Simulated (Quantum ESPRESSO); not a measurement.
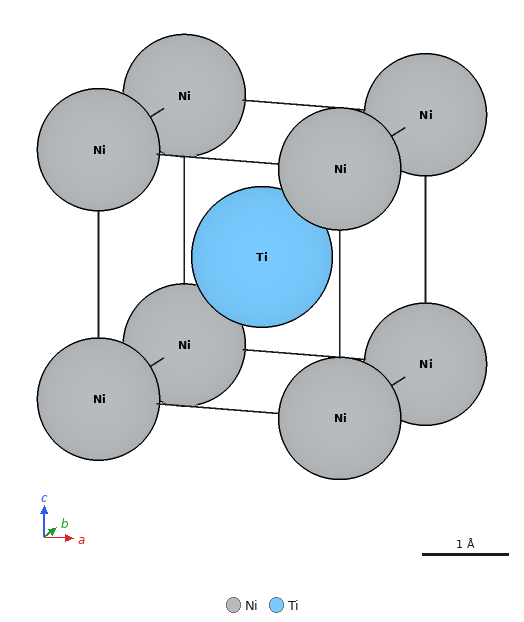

The structure as given in the input (spheres-only view of the cell of the calculation, seen slightly off an axis). An atom can appear more than once, as a periodic image.

# Electronic-structure run, with input and output: TiNi (part 1 of 3)

TiNi (Pm-3m, 2 atoms in the cell), computed with Kohn-Sham DFT of a periodic cell, PBEsol, GBRV 1.5 PBEsol, spin-polarised (Quantum ESPRESSO 7.5).

The structure derives from a Materials Project entry.

The input
```
&CONTROL
  calculation = 'scf'
  prefix = 'pwscf'
  outdir = './tmp'
  pseudo_dir = './pseudo'
  tprnfor = .true.
  tstress = .true.
  disk_io = 'low'
/
&SYSTEM
  ibrav = 0
  nat = 2
  ntyp = 2
  ecutwfc = 45
  ecutrho = 360
  nbnd = 25
  occupations = 'smearing'
  smearing = 'fd'
  degauss = 0.00367493
  nspin = 2
  starting_magnetization(1) = 0.0556
  starting_magnetization(2) = 0.0833
/
&ELECTRONS
  conv_thr = 4d-10
  electron_maxstep = 120
  mixing_beta = 0.3
/
ATOMIC_SPECIES
Ni    58.6934 ni_pbesol_v1.4.uspp.F.UPF
Ti    47.8670 ti_pbesol_v1.4.uspp.F.UPF
CELL_PARAMETERS angstrom
   2.9880661300    0.0000000000    0.0000000000
   0.0000000000    2.9880661300    0.0000000000
   0.0000000000    0.0000000000    2.9880661300
ATOMIC_POSITIONS crystal
Ni     0.0000000000    0.0000000000    0.0000000000
Ti     0.5000000000    0.5000000000    0.5000000000
K_POINTS automatic
9 9 9 0 0 0
```

File bands.in
```
&CONTROL
  calculation = 'bands'
  prefix = 'pwscf'
  outdir = './tmp'
  pseudo_dir = './pseudo'
  disk_io = 'low'
  verbosity = 'high'
/
&SYSTEM
  ibrav = 0
  nat = 2
  ntyp = 2
  ecutwfc = 45
  ecutrho = 360
  nbnd = 25
  occupations = 'smearing'
  smearing = 'fd'
  degauss = 0.00367493
  nspin = 2
  starting_magnetization(1) = 0.0556
  starting_magnetization(2) = 0.0833
/
&ELECTRONS
  conv_thr = 1d-08
  electron_maxstep = 120
  mixing_beta = 0.3
  diago_full_acc = .true.
  startingwfc = 'random'
/
ATOMIC_SPECIES
Ni    58.6934 ni_pbesol_v1.4.uspp.F.UPF
Ti    47.8670 ti_pbesol_v1.4.uspp.F.UPF
CELL_PARAMETERS angstrom
   2.9880661300    0.0000000000    0.0000000000
   0.0000000000    2.9880661300    0.0000000000
   0.0000000000    0.0000000000    2.9880661300
ATOMIC_POSITIONS crystal
Ni     0.0000000000    0.0000000000    0.0000000000
Ti     0.5000000000    0.5000000000    0.5000000000
K_POINTS crystal
60
 0.0000000000  0.0000000000  0.0000000000 1
 0.0000000000  0.0714285714  0.0000000000 1
 0.0000000000  0.1428571429  0.0000000000 1
 0.0000000000  0.2142857143  0.0000000000 1
 0.0000000000  0.2857142857  0.0000000000 1
 0.0000000000  0.3571428571  0.0000000000 1
 0.0000000000  0.4285714286  0.0000000000 1
 0.0000000000  0.5000000000  0.0000000000 1
 0.0714285714  0.5000000000  0.0000000000 1
 0.1428571429  0.5000000000  0.0000000000 1
 0.2142857143  0.5000000000  0.0000000000 1
 0.2857142857  0.5000000000  0.0000000000 1
 0.3571428571  0.5000000000  0.0000000000 1
 0.4285714286  0.5000000000  0.0000000000 1
 0.5000000000  0.5000000000  0.0000000000 1
 0.4545454545  0.4545454545  0.0000000000 1
 0.4090909091  0.4090909091  0.0000000000 1
 0.3636363636  0.3636363636  0.0000000000 1
 0.3181818182  0.3181818182  0.0000000000 1
 0.2727272727  0.2727272727  0.0000000000 1
 0.2272727273  0.2272727273  0.0000000000 1
 0.1818181818  0.1818181818  0.0000000000 1
 0.1363636364  0.1363636364  0.0000000000 1
 0.0909090909  0.0909090909  0.0000000000 1
 0.0454545455  0.0454545455  0.0000000000 1
 0.0000000000  0.0000000000  0.0000000000 1
 0.0357142857  0.0357142857  0.0357142857 1
 0.0714285714  0.0714285714  0.0714285714 1
 0.1071428571  0.1071428571  0.1071428571 1
 0.1428571429  0.1428571429  0.1428571429 1
 0.1785714286  0.1785714286  0.1785714286 1
 0.2142857143  0.2142857143  0.2142857143 1
 0.2500000000  0.2500000000  0.2500000000 1
 0.2857142857  0.2857142857  0.2857142857 1
 0.3214285714  0.3214285714  0.3214285714 1
 0.3571428571  0.3571428571  0.3571428571 1
 0.3928571429  0.3928571429  0.3928571429 1
 0.4285714286  0.4285714286  0.4285714286 1
 0.4642857143  0.4642857143  0.4642857143 1
 0.5000000000  0.5000000000  0.5000000000 1
 0.4545454545  0.5000000000  0.4545454545 1
 0.4090909091  0.5000000000  0.4090909091 1
 0.3636363636  0.5000000000  0.3636363636 1
 0.3181818182  0.5000000000  0.3181818182 1
 0.2727272727  0.5000000000  0.2727272727 1
 0.2272727273  0.5000000000  0.2272727273 1
 0.1818181818  0.5000000000  0.1818181818 1
 0.1363636364  0.5000000000  0.1363636364 1
 0.0909090909  0.5000000000  0.0909090909 1
 0.0454545455  0.5000000000  0.0454545455 1
 0.0000000000  0.5000000000  0.0000000000 1
 0.5000000000  0.5000000000  0.0000000000 1
 0.5000000000  0.5000000000  0.0625000000 1
 0.5000000000  0.5000000000  0.1250000000 1
 0.5000000000  0.5000000000  0.1875000000 1
 0.5000000000  0.5000000000  0.2500000000 1
 0.5000000000  0.5000000000  0.3125000000 1
 0.5000000000  0.5000000000  0.3750000000 1
 0.5000000000  0.5000000000  0.4375000000 1
 0.5000000000  0.5000000000  0.5000000000 1
```

Hardware: 2 threads of Arm Neoverse V2, 24 GiB of memory available, shared host.

Launched with:
```bash
OMP_NUM_THREADS=1 mpirun -n 2 pw.x -nk 2 -in pw.in > pw.out
OMP_NUM_THREADS=1 mpirun -n 2 pw.x -nk 2 -in bands.in > bands.out
```

The program's output
```
This program is part of the open-source Quantum ESPRESSO suite
     for quantum simulation of materials; please cite
         "P. Giannozzi et al., J. Phys.:Condens. Matter 21 395502 (2009);
         "P. Giannozzi et al., J. Phys.:Condens. Matter 29 465901 (2017);
         "P. Giannozzi et al., J. Chem. Phys. 152 154105 (2020);
          URL
     in publications or presentations arising from this work. More details at

     Message from routine setup:
     using ibrav=0 with symmetry is DISCOURAGED, use correct ibrav instead

     K-points division:     npool     =       2
     Subspace diagonalization in iterative solution of the eigenvalue problem:
     a serial algorithm will be used

     G-vector sticks info
     --------------------
     sticks:   dense  smooth     PW     G-vecs:    dense   smooth      PW
     Sum         917     457    145                20719     7249    1357

     Using Slab Decomposition

     bravais-lattice index     =            0
     lattice parameter (alat)  =       5.6466  a.u.
     unit-cell volume          =     180.0393 (a.u.)^3
     number of atoms/cell      =            2
     number of atomic types    =            2
     number of electrons       =        30.00
     number of Kohn-Sham states=           25
     kinetic-energy cutoff     =      45.0000  Ry
     charge density cutoff     =     360.0000  Ry
     scf convergence threshold =      4.0E-10
     mixing beta               =       0.3000
     number of iterations used =            8  plain     mixing
     Exchange-correlation= SLA  PW   PSX  PSC
                           (   1   4  10   8   0   0   0)

     celldm(1)=   5.646627  celldm(2)=   0.000000  celldm(3)=   0.000000
     celldm(4)=   0.000000  celldm(5)=   0.000000  celldm(6)=   0.000000

     crystal axes: (cart. coord. in units of alat)
               a(1) = (   1.000000   0.000000   0.000000 )
               a(2) = (   0.000000   1.000000   0.000000 )
               a(3) = (   0.000000   0.000000   1.000000 )

     reciprocal axes: (cart. coord. in units 2 pi/alat)
               b(1) = (  1.000000  0.000000  0.000000 )
               b(2) = (  0.000000  1.000000  0.000000 )
               b(3) = (  0.000000  0.000000  1.000000 )

     PseudoPot. # 1 for Ni read from file:
     ni_pbesol_v1.4.uspp.F.UPF
     Pseudo is Ultrasoft + core correction, Zval = 18.0
     Generated by new atomic code, or converted to UPF format
     Using radial grid of  865 points,  6 beta functions with:
                l(1) =   0
                l(2) =   0
                l(3) =   1
                l(4) =   1
                l(5) =   2
                l(6) =   2
     Q(r) pseudized with 10 coefficients,  rinner =    0.980   0.980   0.980
                                                       0.980   0.980

     PseudoPot. # 2 for Ti read from file:
     ti_pbesol_v1.4.uspp.F.UPF
     Pseudo is Ultrasoft + core correction, Zval = 12.0
     Generated by new atomic code, or converted to UPF format
     Using radial grid of  851 points,  6 beta functions with:
                l(1) =   0
                l(2) =   0
                l(3) =   1
                l(4) =   1
                l(5) =   2
                l(6) =   2
     Q(r) pseudized with  6 coefficients,  rinner =    1.000   1.000   1.000
                                                       1.000   1.000

     atomic species   valence    mass     pseudopotential
     Ni               18.00    58.69340     Ni( 1.00)
     Ti               12.00    47.86700     Ti( 1.00)

     Starting magnetic structure
     atomic species   magnetization
     Ni              0.056
     Ti              0.083

     48 Sym. Ops., with inversion, found

   Cartesian axes

     site n.     atom                  positions (alat units)
         1        Ni     tau(   1) = (   0.0000000   0.0000000   0.0000000  )
         2        Ti     tau(   2) = (   0.5000000   0.5000000   0.5000000  )

     number of k points=    35  Fermi-Dirac smearing, width (Ry)=  0.0037
                       cart. coord. in units 2pi/alat
        k(    1) = (   0.0000000   0.0000000   0.0000000), wk =   0.0013717
        k(    2) = (   0.0000000   0.0000000   0.1111111), wk =   0.0082305
        k(    3) = (   0.0000000   0.0000000   0.2222222), wk =   0.0082305
        k(    4) = (   0.0000000   0.0000000   0.3333333), wk =   0.0082305
        k(    5) = (   0.0000000   0.0000000   0.4444444), wk =   0.0082305
        k(    6) = (   0.0000000   0.1111111   0.1111111), wk =   0.0164609
        k(    7) = (   0.0000000   0.1111111   0.2222222), wk =   0.0329218
        k(    8) = (   0.0000000   0.1111111   0.3333333), wk =   0.0329218
        k(    9) = (   0.0000000   0.1111111   0.4444444), wk =   0.0329218
        k(   10) = (   0.0000000   0.2222222   0.2222222), wk =   0.0164609
        k(   11) = (   0.0000000   0.2222222   0.3333333), wk =   0.0329218
        k(   12) = (   0.0000000   0.2222222   0.4444444), wk =   0.0329218
        k(   13) = (   0.0000000   0.3333333   0.3333333), wk =   0.0164609
        k(   14) = (   0.0000000   0.3333333   0.4444444), wk =   0.0329218
        k(   15) = (   0.0000000   0.4444444   0.4444444), wk =   0.0164609
        k(   16) = (   0.1111111   0.1111111   0.1111111), wk =   0.0109739
        k(   17) = (   0.1111111   0.1111111   0.2222222), wk =   0.0329218
        k(   18) = (   0.1111111   0.1111111   0.3333333), wk =   0.0329218
        k(   19) = (   0.1111111   0.1111111   0.4444444), wk =   0.0329218
        k(   20) = (   0.1111111   0.2222222   0.2222222), wk =   0.0329218
        k(   21) = (   0.1111111   0.2222222   0.3333333), wk =   0.0658436
        k(   22) = (   0.1111111   0.2222222   0.4444444), wk =   0.0658436
        k(   23) = (   0.1111111   0.3333333   0.3333333), wk =   0.0329218
        k(   24) = (   0.1111111   0.3333333   0.4444444), wk =   0.0658436
        k(   25) = (   0.1111111   0.4444444   0.4444444), wk =   0.0329218
        k(   26) = (   0.2222222   0.2222222   0.2222222), wk =   0.0109739
        k(   27) = (   0.2222222   0.2222222   0.3333333), wk =   0.0329218
        k(   28) = (   0.2222222   0.2222222   0.4444444), wk =   0.0329218
        k(   29) = (   0.2222222   0.3333333   0.3333333), wk =   0.0329218
        k(   30) = (   0.2222222   0.3333333   0.4444444), wk =   0.0658436
        k(   31) = (   0.2222222   0.4444444   0.4444444), wk =   0.0329218
        k(   32) = (   0.3333333   0.3333333   0.3333333), wk =   0.0109739
        k(   33) = (   0.3333333   0.3333333   0.4444444), wk =   0.0329218
        k(   34) = (   0.3333333   0.4444444   0.4444444), wk =   0.0329218
        k(   35) = (   0.4444444   0.4444444   0.4444444), wk =   0.0109739

     Dense  grid:    20719 G-vectors     FFT dimensions: (  36,  36,  36)

     Smooth grid:     7249 G-vectors     FFT dimensions: (  25,  25,  25)

     Check: negative core charge=   -0.000015
     Generating pointlists ...
     new r_m :   0.3572 (alat units)  2.0172 (a.u.) for type    1
     new r_m :   0.3572 (alat units)  2.0172 (a.u.) for type    2

     Initial potential from superposition of free atoms

     starting charge      27.0000, renormalised to      30.0000

     negative rho (up, down):  4.800E-04 4.062E-04
     Starting wfcs are   23 randomized atomic wfcs +    2 random wfcs

     Self-consistent Calculation

     iteration #  1     ecut=    45.00 Ry     beta= 0.30
     Davidson diagonalization with overlap
     ethr =  1.00E-02,  avg # of iterations =  5.1

     negative rho (up, down):  2.047E-04 1.902E-04

     total energy              =    -442.88412508 Ry
     estimated scf accuracy    <      65.44967931 Ry

     total magnetization       =     0.38 Bohr mag/cell
     absolute magnetization    =     0.39 Bohr mag/cell

     iteration #  2     ecut=    45.00 Ry     beta= 0.30
     Davidson diagonalization with overlap
     ethr =  1.00E-02,  avg # of iterations =  3.1

     negative rho (up, down):  2.691E-04 2.564E-04

     total energy              =    -463.06424807 Ry
     estimated scf accuracy    <      22.20870371 Ry

     total magnetization       =     0.16 Bohr mag/cell
     absolute magnetization    =     0.16 Bohr mag/cell

     iteration #  3     ecut=    45.00 Ry     beta= 0.30
     Davidson diagonalization with overlap
     ethr =  1.00E-02,  avg # of iterations =  2.0

     negative rho (up, down):  3.240E-04 3.140E-04

     total energy              =    -462.30998328 Ry
     estimated scf accuracy    <       6.43157959 Ry

     total magnetization       =     0.13 Bohr mag/cell
     absolute magnetization    =     0.13 Bohr mag/cell

     iteration #  4     ecut=    45.00 Ry     beta= 0.30
     Davidson diagonalization with overlap
     ethr =  1.00E-02,  avg # of iterations =  1.4

     negative rho (up, down):  9.872E-04 1.169E-03

     total energy              =    -462.19163019 Ry
     estimated scf accuracy    <       1.41738545 Ry

     total magnetization       =     0.21 Bohr mag/cell
     absolute magnetization    =     0.21 Bohr mag/cell

     iteration #  5     ecut=    45.00 Ry     beta= 0.30
     Davidson diagonalization with overlap
     ethr =  4.72E-03,  avg # of iterations =  2.4

     negative rho (up, down):  3.544E-04 3.583E-04

     total energy              =    -460.77680042 Ry
     estimated scf accuracy    <       8.02865825 Ry

     total magnetization       =    -0.01 Bohr mag/cell
     absolute magnetization    =     0.05 Bohr mag/cell

     iteration #  6     ecut=    45.00 Ry     beta= 0.30
     Davidson diagonalization with overlap
     ethr =  4.72E-03,  avg # of iterations =  2.0

     negative rho (up, down):  3.245E-04 3.526E-04

     total energy              =    -462.28895693 Ry
     estimated scf accuracy    <       0.02308990 Ry

     total magnetization       =     0.40 Bohr mag/cell
     absolute magnetization    =     0.40 Bohr mag/cell

     iteration #  7     ecut=    45.00 Ry     beta= 0.30
     Davidson diagonalization with overlap
     ethr =  7.70E-05,  avg # of iterations =  2.7

     negative rho (up, down):  2.765E-04 3.282E-04

     total energy              =    -462.22569338 Ry
     estimated scf accuracy    <       0.13712795 Ry

     total magnetization       =     0.37 Bohr mag/cell
     absolute magnetization    =     0.37 Bohr mag/cell

     iteration #  8     ecut=    45.00 Ry     beta= 0.30
     Davidson diagonalization with overlap
     ethr =  7.70E-05,  avg # of iterations =  2.7

     negative rho (up, down):  2.838E-04 3.350E-04

     total energy              =    -462.32172549 Ry
     estimated scf accuracy    <       0.90235010 Ry

     total magnetization       =     0.11 Bohr mag/cell
     absolute magnetization    =     0.11 Bohr mag/cell

     iteration #  9     ecut=    45.00 Ry     beta= 0.30
     Davidson diagonalization with overlap
     ethr =  7.70E-05,  avg # of iterations =  1.0

     negative rho (up, down):  2.917E-04 3.415E-04

     total energy              =    -462.30371817 Ry
     estimated scf accuracy    <       0.48668095 Ry

     total magnetization       =     0.17 Bohr mag/cell
     absolute magnetization    =     0.17 Bohr mag/cell

     iteration # 10     ecut=    45.00 Ry     beta= 0.30
     Davidson diagonalization with overlap
     ethr =  7.70E-05,  avg # of iterations =  1.0

     negative rho (up, down):  3.010E-04 3.563E-04

     total energy              =    -462.25718316 Ry
     estimated scf accuracy    <       0.25823670 Ry

     total magnetization       =     0.23 Bohr mag/cell
     absolute magnetization    =     0.23 Bohr mag/cell

     iteration # 11     ecut=    45.00 Ry     beta= 0.30
     Davidson diagonalization with overlap
     ethr =  7.70E-05,  avg # of iterations =  2.0

     negative rho (up, down):  3.026E-04 3.578E-04
```

The PBEsol band structure behind this (2 atoms in its input) took 34 s on 2 MPI ranks of Arm Neoverse V2. The machine was shared with other jobs.
